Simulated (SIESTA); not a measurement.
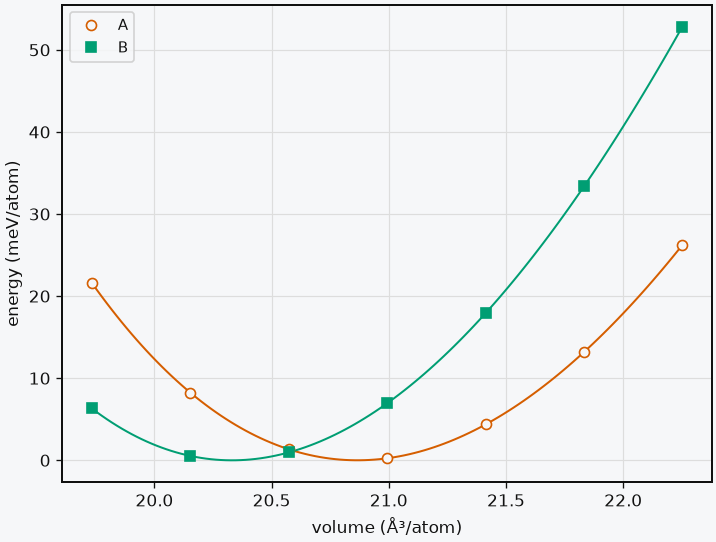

The figure compares two calculations of the energy against volume, each curve from its own zero. The first is for HfS₃, space group P2_1/m (No. 11).

The cell holds 8 atoms.

How it was computed, with SIESTA 5.4.2: DFT in numerical atomic orbitals with pseudopotentials, no spin polarisation; energies at scaled volumes of the given cell, shape and fractions fixed, counted from the fit's minimum, third-order Birch-Murnaghan fit. Level: PBEsol.

```
         setting                                                                     value
          k mesh                                                                     4×5×2
     occupations                                                               Fermi–Dirac
  smearing width                                                                   0.05 eV
      potentials  PseudoDojo 0.4 standard, converted to PSML, two zetas on semicore shells
program settings                                             basis DZP, mesh cutoff 800 Ry
```

In the second, the level changes from PBEsol to LDA.

**Which of A and B is the second calculation, and what did the change do?**

B. The equilibrium volume falls from 20.87 to 20.33 Å³/atom (−2.6 %) and the bulk modulus rises from 102 to 109 GPa (+6.9 %).

For both, limits of the calculation: mulliken charges of long orbitals; short basis over semicore shells; the atomic fractions, and in a volume scan the shape, are frozen while scaling, which makes layered, chain and framework solids too stiff.

V0 and the bulk modulus come from third-order Birch–Murnaghan fits.

Wall-clock times with 8 atoms in the input: LDA single point (7 runs), 84 to 93 s each; PBEsol single point (7 runs), 91 to 98 s each; LDA equation of state, 10 min; PBEsol equation of state, 11 min. They ran on one thread of AMD EPYC 9R45 (Zen 5). Each time covers all that its run computed. The hosts were shared, so the times are rough.
